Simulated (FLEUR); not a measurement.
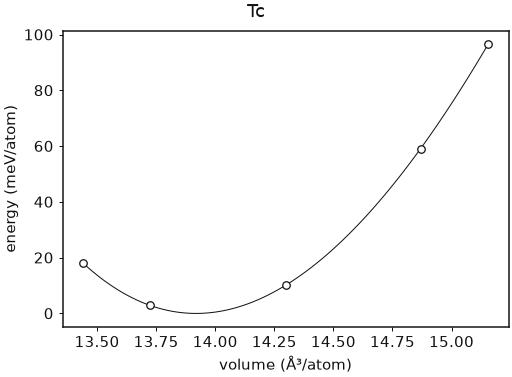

Energy against volume for Tc, space group P6_3/mmc (No. 194).

A third-order Birch–Murnaghan fit gives V0 = 13.92 Å³/atom, B0 = 330 GPa and B′ = 4.5. The energy is 18.14 meV/atom at volume 13.44 Å³/atom and 96.60 meV/atom at 15.16 Å³/atom; the lowest computed point is at volume 13.73 Å³/atom (2.86 meV/atom), and no other minimum shows among the points.

How it was computed, with FLEUR MaX-R8.1 (later development tree): all-electron LAPW DFT, no spin polarisation; energies at scaled volumes of the given cell, shape and fractions fixed, counted from the fit's minimum, third-order Birch-Murnaghan fit. Level: AM05.

k mesh 11×11×6; occupations Fermi–Dirac; smearing width 0.05 eV; potentials all electron; program settings basis FLAPW, kmax 4.26 1/bohr.

Cell as given: a = 2.740 Å, b = 2.740 Å, c = 4.398 Å, α = 90.00°, β = 90.00°, γ = 120.00°; 2 atoms.

Caveats: the atomic fractions, and in a volume scan the shape, are frozen while scaling, which makes layered, chain and framework solids too stiff.
